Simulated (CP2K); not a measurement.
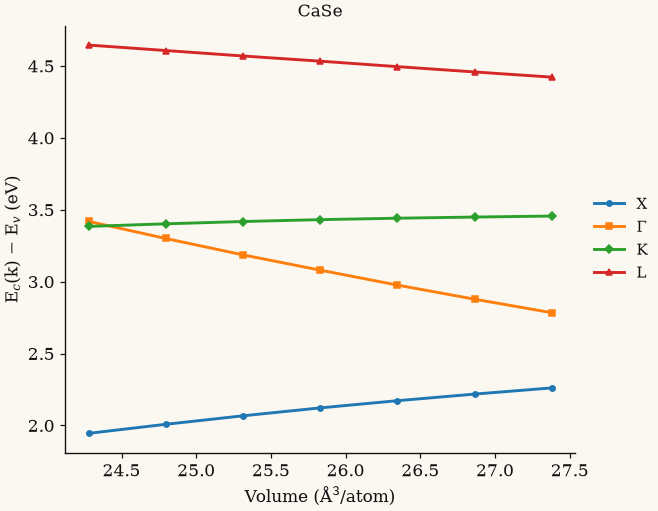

Lowest conduction level at each named k point, counted from the valence-band top at Γ.

System: rocksalt CaSe, space group Fm-3m, 2 atoms in the primitive cell. The cell is scaled uniformly. Level of theory: PBEsol, POTENTIAL_UZH Se GTH-PBE-q6, Ca GTH-PBE-q10; TZVP-MOLOPT-PBE-GTH basis, no spin polarisation, no spin-orbit coupling, 8×8×8 k mesh; code CP2K 2026.2.

How does each level move from 24.28 Å³/atom to 27.38 Å³/atom?

Answer. X rises by 0.32 eV, Γ falls by 0.64 eV, K rises by 0.08 eV and L falls by 0.23 eV.

What are the deformation potentials dE/d ln V?

Answer. Straight lines against ln V have slopes of +2.6 eV at X, −5.3 eV at Γ, +0.6 eV at K and −1.9 eV at L.

Which of these conduction levels is lowest, and does that change?

Answer. The lowest is the one at X, over the whole range, so among these points the gap stays indirect.

The values:
```csv
volume,X (eV),Γ (eV),K (eV),L (eV)
24.28 Å³/atom,1.94,3.42,3.38,4.65
24.80 Å³/atom,2.01,3.30,3.40,4.61
25.31 Å³/atom,2.07,3.19,3.42,4.57
25.83 Å³/atom,2.12,3.08,3.43,4.53
26.35 Å³/atom,2.17,2.98,3.44,4.49
26.86 Å³/atom,2.22,2.88,3.45,4.46
27.38 Å³/atom,2.26,2.78,3.46,4.42
```

The potentials were made for another functional. The basis of atomic orbitals isn't converged, which shifts gaps and empty levels. Spin-orbit coupling is left out, which matters for Se. LDA, GGA and most meta-GGA functionals understate gaps.

Wall time of the runs with 2 atoms in the input: PBEsol band structure, 15 s on one thread of Arm Neoverse V2; PBEsol single point (6 runs), 22 to 27 s each on one thread of AMD EPYC 7R13 (Zen 3). Launch command of the longest: `OMP_NUM_THREADS=1 cp2k.psmp -i case_eos.inp -o case_eos.out`. This isn't a like-for-like benchmark. The hosts were shared, so the times are rough.
